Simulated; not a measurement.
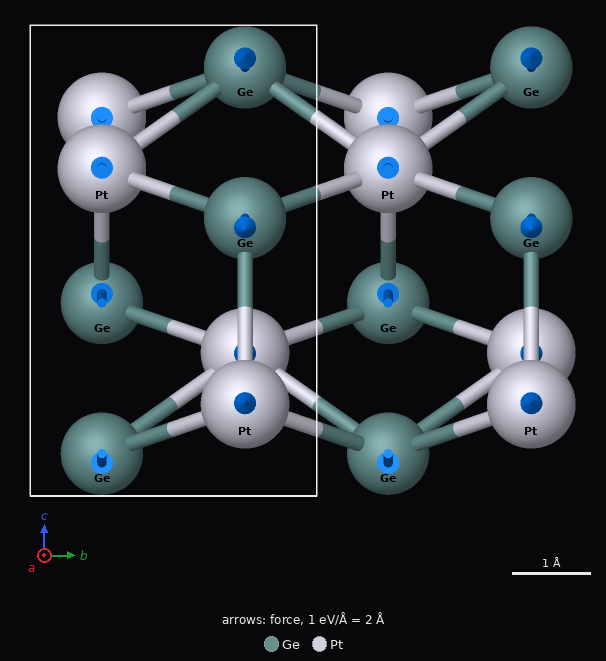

Starting geometry of solid GePt (set up in Pnma) with the computed forces as blue arrows. A ball-and-stick model of the cell of the calculation, repeated 1 × 2 × 1 with one cell outlined, seen along the a axis.

Theory: DFT PBE, scalar-relativistic, plane waves, PAW.

The input:
```yaml
crystal:
  lattice:
    - [5.732, 0.0, 0.0]
    - [0.0, 3.701, 0.0]
    - [0.0, 0.0, 6.088]
  atoms:
    - { symbol: Ge, position: [0.805, 0.75, 0.59] }
    - { symbol: Ge, position: [0.195, 0.25, 0.41] }
    - { symbol: Ge, position: [0.695, 0.25, 0.09] }
    - { symbol: Ge, position: [0.305, 0.75, 0.91] }
    - { symbol: Pt, position: [0.99, 0.75, 0.195] }
    - { symbol: Pt, position: [0.01, 0.25, 0.805] }
    - { symbol: Pt, position: [0.51, 0.25, 0.695] }
    - { symbol: Pt, position: [0.49, 0.75, 0.305] }
basis:
  ecutwfc: 420
kpoints:
  mp_grid: { grid: [6, 10, 6] }
hamiltonian:
  xc: pbe
scf:
  occupations: { method: gaussian, width: 0.1 }
output:
  forces: true
  stress: true
  eigenvalues: true
  write_density: true
  write_potential: true
  elf: true
  volumetric_format: npy
relax:
  adjacent_minimum: "off"
  f_tol: 0.005
  max_steps: 80
  cell: { stress_tol: 0.05 }
```

Run as
```bash
dft run input.yaml --threads 4 --pin off --max-ram 10240MiB --backend cpu --events-out ev --progress --plain --runs-dir out
```

Is this structure relaxed? If not, where do the atoms go?

It isn't relaxed: the largest force vector, on Ge atoms, is 0.44 eV/Å. The atoms end up moving mostly along the starting forces (cosine between the two patterns 0.86). Over 6 accepted moves (7 points after the start) the energy falls by 25.4 meV per atom. The largest force component goes from 0.44 to 0.0018 eV/Å. Pressure: 8.00 GPa at the start and −0.01 GPa at the end. At 1 point the geometry stayed and the basis and grid were re-selected for the new cell (energy shift of 0.3 meV per atom at most each time). The largest moves relative to the cell, 0.070 Å, are those of Pt5, Pt6, Pt7 and Pt8. Pt6 goes roughly along −a. Largest moves by element: Pt 0.070 Å, Ge 0.050 Å. Cell: a 5.732 → 5.827 Å (+1.7 %), b 3.701 → 3.745 Å (+1.2 %), c 6.088 → 6.191 Å (+1.7 %). Volume +4.6 %. Among the contacts that change: Ge1–Pt7 2.587 → 2.702 Å, Ge1–Pt5 2.628 → 2.678 Å, Ge1–Pt8 2.504 → 2.512 Å. Bond angles that change, for instance: Pt5–Ge3–Pt5 91.3° → 87.7°, Ge4–Pt6–Ge4 91.3° → 87.7°, Ge1–Pt6–Ge4 161.1° → 157.5°. The space group stays Pnma (No. 62).

Run time: a run of the PBE cell relaxation behind this (8 atoms in its input) took 33 s on 4 threads of AMD EPYC 9R45 (Zen 5), with a peak memory of 1.1 GiB. The host was shared with other jobs. The program was a development build.
